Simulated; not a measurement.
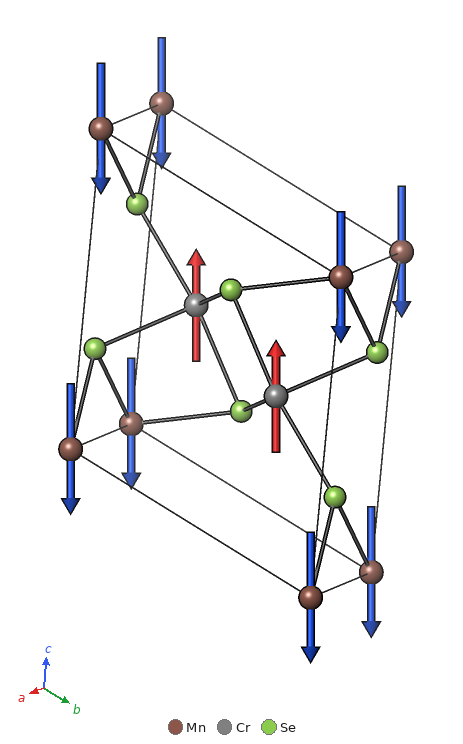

The crystal in a ball-and-stick representation, seen slightly off an axis. The lines enclose the cell (the run's own, in a reduced setting); boundary atoms appear with their images. Arrows are the site magnetic moments above 0.25 μB (those induced on non-metal atoms are left out); longer means larger, and red and blue are up and down (without spin-orbit coupling the axis itself is arbitrary).

This is the state reached for MnCr$_{2}$Se$_{4}$. Results below were computed with DFT PBE, scalar-relativistic, plane waves, PAW; the settings were plane-wave cutoff 420 eV, k-points about 0.18 Å⁻¹ apart, Gaussian smearing of 0.1 eV, collinear spins.

> Which kind of magnetic order is this?

Ferrimagnetic (within this cell). Site moments: 1 Mn −4.1 μB and 2 Cr +2.7 μB. The net spin moment of the whole cell is 1.0 μB.

The cell started as a structure listed in the Materials Project. Earlier steps of the study may have refined or changed the cell and positions. It went into a calculation with the program.

Time and hardware: the PBE single point behind this (7 atoms in its input) took 3.8 min (wall time) on 2 threads of Arm Neoverse V2, with a peak memory of 2.3 GiB. The host was shared with other jobs. The program was a development build.
